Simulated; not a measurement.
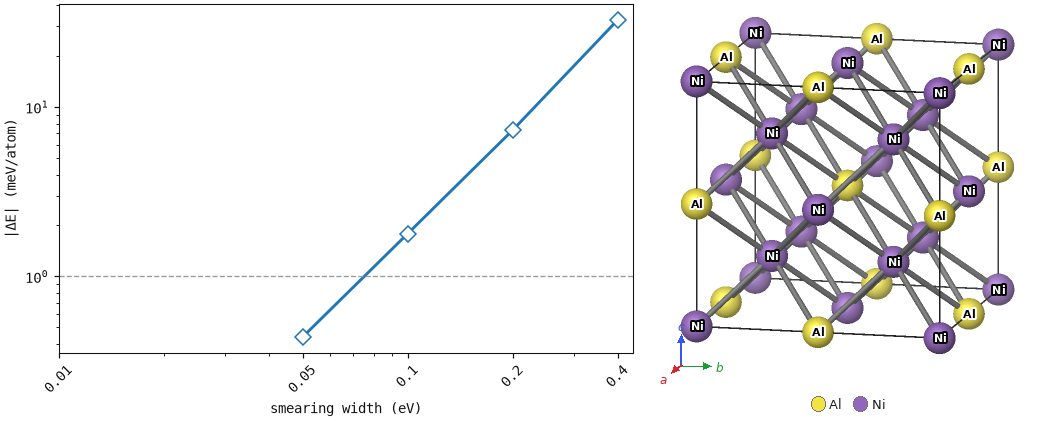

Beside the plot: the structure in its conventional cell.

Convergence test: the smearing width is varied and all else is held.
- system: AlNi3 (Fm-3m, 4 atoms in the cell)
- method: DFT PBE, scalar-relativistic, plane waves, PAW; cutoff 420 eV, 7×7×7 k-mesh, no spin polarisation, Gaussian smearing
ΔE is the free energy less its value at the smallest setting, 0.01 eV.
Dashed lines or grey bands mark the tolerance: 1 meV/atom.
On logarithmic panels, open markers lie below the reference value and filled ones above.

### What is enough for the free energy to 1 meV/atom?

The free energy is within 1 meV/atom of the smallest setting's value from 0.05 eV down. It is off by 33 meV/atom at 0.4 eV, 7.3 meV/atom at 0.2 eV and 1.8 meV/atom at 0.1 eV (always below it). The free energy falls with the width because it holds the −TS term of the fractional occupations.

Run times: 5 timed runs behind this (PBE single point; inputs of 4 atoms) needed 1.6 to 2.3 s of wall time each (median 1.9 s), on one thread of Intel Xeon at 2.7 GHz. The hosts were shared, and the program was a development build.
